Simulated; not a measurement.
## Electronic structure of Ba6Ti5BO18 (cell with a defect) in real space

The calculation's input:

```
crystal:
  lattice:
    - [3.9725047681, 0.0, -5.8307719367]
    - [-3.9725047681, 0.0, -5.8307719367]
    - [0.0, 8.6713336365, -2.9153859683]
  atoms:
    - { symbol: Ba, position: [0.3291957539, 0.3291957539, 0.6666666667] }
    - { symbol: Ba, position: [0.1625290873, 0.1625290873, 0.3333333333] }
    - { symbol: Ba, position: [0.9958624206, 0.9958624206, 0.0] }
    - { symbol: Ba, position: [0.8291957539, 0.8291957539, 0.6666666667] }
    - { symbol: Ba, position: [0.6625290873, 0.6625290873, 0.3333333333] }
    - { symbol: Ba, position: [0.4958624206, 0.4958624206, 1.0] }
    - { symbol: B, position: [0.8211042795, 0.3211042795, 0.6666666667], spin: 0.2 }
    - { symbol: Ti, position: [0.6544376129, 0.1544376129, 0.3333333333] }
    - { symbol: Ti, position: [0.4877709462, 0.9877709462, 1.0] }
    - { symbol: Ti, position: [0.3211042795, 0.8211042795, 0.6666666667] }
    - { symbol: Ti, position: [0.1544376129, 0.6544376129, 0.3333333333] }
    - { symbol: Ti, position: [0.9877709462, 0.4877709462, 1.0] }
    - { symbol: O, position: [0.6772870035, 0.1772870035, 0.8277415553], spin: 0.2 }
    - { symbol: O, position: [0.5106203368, 0.0106203368, 0.494408222] }
    - { symbol: O, position: [0.3439536702, 0.8439536702, 0.1610748886] }
    - { symbol: O, position: [0.1772870035, 0.6772870035, 0.8277415553] }
    - { symbol: O, position: [0.0106203368, 0.5106203368, 0.494408222] }
    - { symbol: O, position: [0.8439536702, 0.3439536702, 0.1610748886] }
    - { symbol: O, position: [0.7578244478, 0.2578244478, 0.505591778], spin: 0.2 }
    - { symbol: O, position: [0.5911577812, 0.0911577812, 0.1722584447] }
    - { symbol: O, position: [0.4244911145, 0.9244911145, 0.8389251114] }
    - { symbol: O, position: [0.2578244478, 0.7578244478, 0.505591778] }
    - { symbol: O, position: [0.0911577812, 0.5911577812, 0.1722584447] }
    - { symbol: O, position: [0.9244911145, 0.4244911145, 0.8389251114] }
    - { symbol: O, position: [0.5913051819, 0.5913051819, 0.6666666667], spin: 0.2 }
    - { symbol: O, position: [0.4246385152, 0.4246385152, 0.3333333333] }
    - { symbol: O, position: [0.2579718486, 0.2579718486, 0.0] }
    - { symbol: O, position: [0.0913051819, 0.0913051819, 0.6666666667], spin: 0.2 }
    - { symbol: O, position: [0.9246385152, 0.9246385152, 0.3333333333] }
    - { symbol: O, position: [0.7579718486, 0.7579718486, 0.0] }
  host:
    lattice:
      - [3.9725047681, 0.0, 0.0]
      - [0.0, 2.8904445455, 2.9153859683]
      - [0.0, -2.8904445455, 2.9153859683]
    atoms:
      - { symbol: Ba, position: [0.0, 0.0082751588, 0.0082751588] }
      - { symbol: Ti, position: [0.5, 0.5244581076, 0.5244581076] }
      - { symbol: O, position: [0.5, 0.9731675483, 0.4899428824] }
      - { symbol: O, position: [0.5, 0.4899428824, 0.9731675483] }
      - { symbol: O, position: [0.0, 0.4840563029, 0.4840563029] }
basis:
  ecutwfc: 420
  xc_grid: 2
kpoints:
  mp_grid: { grid: [2, 2, 2], shift: [0.5, 0.5, 0.5] }
hamiltonian:
  xc: pbe
scf:
  occupations: { method: gaussian, width: 0.02 }
  lower_state_search: "off"
output:
  forces: true
  stress: false
  eigenvalues: true
  populations: true
  charged_corrections: { defect_position: [0.82110428, 0.32110428, 0.66666667] }
  write_density: true
  write_potential: true
  elf: true
  volumetric_format: npy
magnetization:
  spin_polarized: true
relax:
  adjacent_minimum: "off"
  f_tol: 0.03
  max_steps: 40
```

Run with:

```sh
dft run input.yaml --threads 8 --pin off --max-ram 16384MiB --backend cpu --events-out ev --progress --plain --runs-dir out
```

The fields are those of the run's last geometry, not of the input's.

Spin-polarised.

Theory: DFT PBE, scalar-relativistic, plane waves, PAW.

In a PAW calculation such maps are meaningful between the atoms, not at the nuclei.

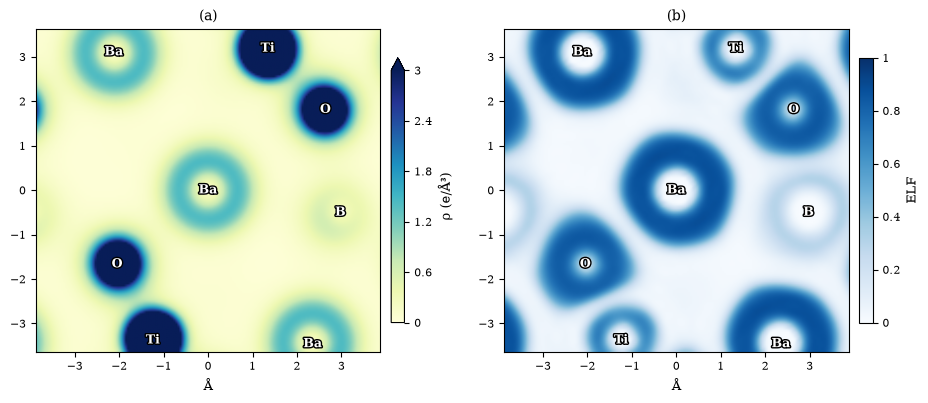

Figure 1. (a) valence electron density; (b) electron localisation function on the (001) plane of the calculation cell.

**Interpret the plot.**

- The plane passes through Ba, B, Ti and O nuclei.
- Ba–O (2.64 Å): ρ at the midpoint is about 0.28 e/Å³, with its minimum of 0.25 e/Å³ about 1.5 Å from Ba; the ELF is about 0.20 at the midpoint: no shared electron pair shows on this line.
- Ti–O (1.89 Å): the density is about 0.85 e/Å³ at the midpoint; the ELF peaks at about 0.80 in the valence shell of O, 0.6 Å from its nucleus, and is about 0.25 at the midpoint; no shared electron pair shows on this line.
- Between the atoms the lowest density in this plane is 0.03 e/Å³.
- The features right at Ba and Ti lie inside the PAW spheres, where the map follows smoothed inner orbitals and isn't to be read closely.

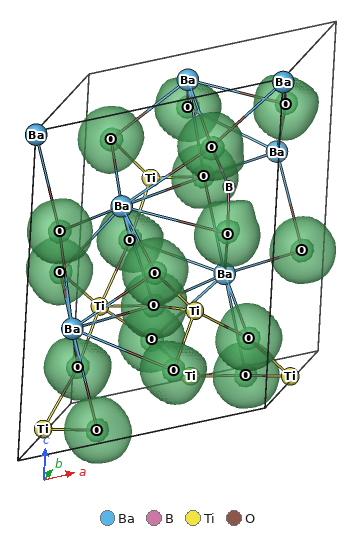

Figure 2. Isosurface of the ELF at 0.65 (green), seen slightly off an axis. Core shells and regions of very low density are left out. Sticks mark near contacts.

**Describe the localisation domains.**

The surface consists of two regions on O in which the atom's valence shell and bonds are merged and 16 regions wrapped around O (the valence shell of each), counted in one cell of 30 atoms. Regions shared between cells count once. Along the contacts the grid gives the following. B–O (1.30 Å): the ELF peaks at about 0.85 between the atoms. Ti–O (1.78 Å): the ELF peaks at about 0.80 in the valence shell of O, 0.6 Å from its nucleus, and is about 0.30 at the midpoint (no shared electron pair shows on this line).

**Does the calculation give a band gap?**

It has no gap at the Fermi level in this calculation.

Time and hardware: the PBE relaxation behind this (30 atoms in its input) needed 3.8 min of wall time on 8 threads of Arm Neoverse V1, with a peak memory of 1.9 GiB. The machine was shared, and the program was a development build.
